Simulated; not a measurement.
One cell, run at 5 values of the smearing width.
The run: FeCo3 (Pm-3m, 4 atoms in the cell), by the program, DFT PBE, scalar-relativistic, plane waves, PAW; cutoff 420 eV, 6×6×6 k-mesh, collinear spins, Gaussian smearing.
ΔE is the free energy less its value at the smallest setting, 0.01 eV.
Dashed lines or grey bands mark the tolerance: 1 meV/atom and 0.1 GPa.
On logarithmic panels, open markers lie below the reference value and filled ones above.
Values: 0.4 eV, 0.2 eV, 0.1 eV, 0.05 eV and 0.01 eV.

Q: How do the results converge (to 1 meV/atom and 0.1 GPa)?

A: The free energy is within 1 meV/atom of the smallest setting's value from 0.05 eV down. It is off by 46 meV/atom at 0.4 eV, 11 meV/atom at 0.2 eV and 2.3 meV/atom at 0.1 eV (always below it). The pressure is within 0.1 GPa of the smallest setting's value from 0.05 eV down. It is 1.51 GPa at 0.4 eV, 2.14 GPa at 0.2 eV, 2.64 GPa at 0.1 eV and 2.81 GPa at 0.01 eV. The free energy falls with the width because it holds the −TS term of the fractional occupations.

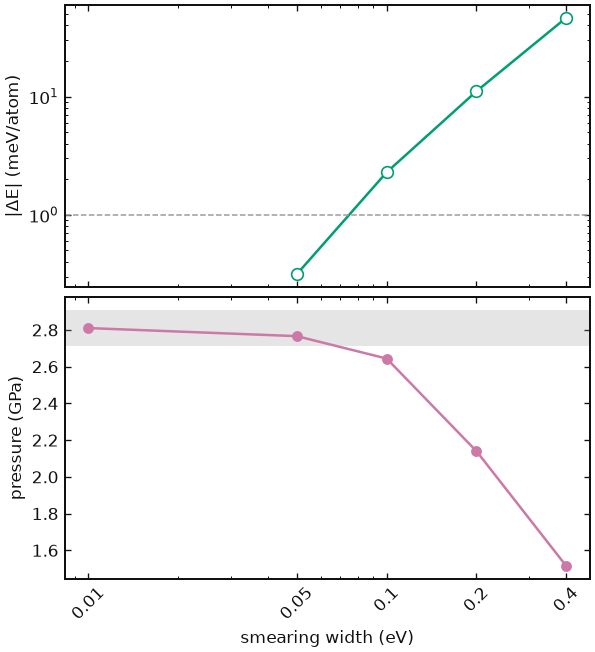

Cost: 5 timed runs behind this (PBE single point; inputs of 4 atoms) needed 8.3 to 9.1 s of wall time each (median 8.5 s), on one thread of Arm Neoverse V2. The hosts were shared, so the times are rough. The program was a development build.
